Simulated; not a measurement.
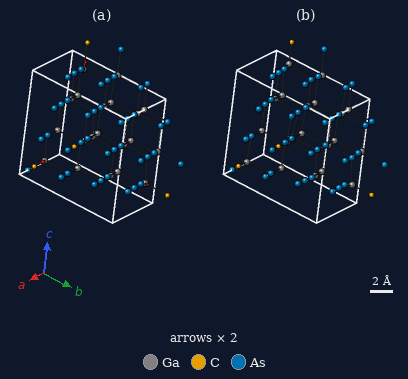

The structure of a defect cell of composition Ga16As15C before (left) and after (right) a relaxation, at one scale. The red arrows give the displacements, 2 times their true length.

The picture is a ball-and-stick view of the cell of the calculation (origin shifted), seen slightly off an axis.

Case: C on a As site (c), charge +0, atoms relaxed at the host's cell.

These are results of DFT PBEsol, scalar-relativistic, plane waves, PAW, not measurements.

Input file:
```yaml
crystal:
  lattice:
    - [5.6579528202, 5.6579528202, -5.6579528202]
    - [-5.6579528202, -5.6579528202, -5.6579528202]
    - [-5.6579528202, 5.6579528202, 5.6579528202]
  atoms:
    - { symbol: Ga, position: [0.2510524591, -0.0067067877, 0.73920708], spin: 0.2 }
    - { symbol: Ga, position: [0.5, 0.75, 0.75] }
    - { symbol: Ga, position: [0.75, 0.5, 0.75] }
    - { symbol: Ga, position: [0.75, 0.0, 0.25] }
    - { symbol: Ga, position: [-0.0005601746, 1.0006128293, 0.0045177049], spin: 0.2 }
    - { symbol: Ga, position: [0.2478233849, 0.7581725839, 0.0009510329], spin: 0.2 }
    - { symbol: Ga, position: [0.5, 0.5, 0.0] }
    - { symbol: Ga, position: [0.75, 0.25, 0.0] }
    - { symbol: Ga, position: [0.0, 0.25, 0.75] }
    - { symbol: Ga, position: [0.5, 0.0, 0.5] }
    - { symbol: Ga, position: [0.75, 0.75, 0.5] }
    - { symbol: Ga, position: [0.0, 0.75, 0.25] }
    - { symbol: Ga, position: [0.25, 0.5, 0.25] }
    - { symbol: Ga, position: [0.5016508448, 0.2657633866, 0.2640246871], spin: 0.2 }
    - { symbol: Ga, position: [0.0, 0.5, 0.5] }
    - { symbol: Ga, position: [0.25, 0.25, 0.5] }
    - { symbol: C, position: [0.2598979653, 0.0032654896, -0.0006812895], spin: 0.2 }
    - { symbol: As, position: [0.5, 0.75, 0.0] }
    - { symbol: As, position: [0.75, 0.5, 0.0] }
    - { symbol: As, position: [0.75, 0.0, 0.5] }
    - { symbol: As, position: [0.0, 0.0, 0.25] }
    - { symbol: As, position: [0.25, 0.75, 0.25] }
    - { symbol: As, position: [0.5, 0.5, 0.25] }
    - { symbol: As, position: [0.75, 0.25, 0.25] }
    - { symbol: As, position: [0.0, 0.25, 0.0] }
    - { symbol: As, position: [0.5, 0.0, 0.75] }
    - { symbol: As, position: [0.75, 0.75, 0.75] }
    - { symbol: As, position: [0.0, 0.75, 0.5] }
    - { symbol: As, position: [0.25, 0.5, 0.5] }
    - { symbol: As, position: [0.5, 0.25, 0.5] }
    - { symbol: As, position: [0.0, 0.5, 0.75] }
    - { symbol: As, position: [0.25, 0.25, 0.75] }
  host:
    lattice:
      - [0.0, 2.8289764101, 2.8289764101]
      - [2.8289764101, 0.0, 2.8289764101]
      - [2.8289764101, 2.8289764101, 0.0]
    atoms:
      - { symbol: Ga, position: [0.0, 0.0, 0.0] }
      - { symbol: As, position: [0.75, 0.75, 0.75] }
basis:
  ecutwfc: 420
  xc_grid: 2
kpoints:
  mp_grid: { grid: [3, 3, 3], shift: [0.0, 0.0, 0.0] }
hamiltonian:
  xc: pbesol
scf:
  occupations: { method: gaussian, width: 0.02 }
output:
  forces: true
  stress: false
  eigenvalues: true
  populations: true
  charged_corrections:
    defect_position: [0.25, 0.0, 0.0]
    epsilon: [[16.1952, 0.0, 0.0], [0.0, 16.1952, 0.0], [0.0, 0.0, 16.1952]]
  write_density: true
  write_potential: true
  elf: true
  volumetric_format: npy
magnetization:
  spin_polarized: true
relax:
  adjacent_minimum: "off"
  f_tol: 0.025
  max_steps: 45
```

Command:
```bash
dft run input.yaml --threads 4 --pin off --max-ram 8192MiB --backend cpu --events-out ev --progress --plain --runs-dir out
```

Describe what moved and what it gained.

Over 4 geometry steps the energy falls by 2.859 eV per cell of the calculation. The largest force component goes from 2.5 to 0.0076 eV/Å. The atom that moves furthest is Ga14 (0.52 Å roughly along [−2 −3 −3]). By element the largest moves are Ga 0.52 Å, As 0.09 Å, C 0.09 Å. The lattice vectors keep their values. Near-neighbour distances that change, for instance: Ga5–C17 2.562 → 2.044 Å, Ga14–C17 2.520 → 2.044 Å, Ga1–C17 2.489 → 2.044 Å, Ga6–C17 2.371 → 2.044 Å. Among the angles between lasting bonds that change: As23–Ga14–As30 115.8° → 100.6°, As26–Ga1–As28 113.6° → 100.6°, Ga14–As24–Ga15 106.4° → 118.0°. The program noted that the starting moments weren't kept.

The PBEsol relaxation behind this (32 atoms in its input) took 15 min of wall time on 4 threads of Intel Xeon 6975P-C (Granite Rapids), with a peak memory of 5.9 GiB. The machine was shared, and the program was a development build.
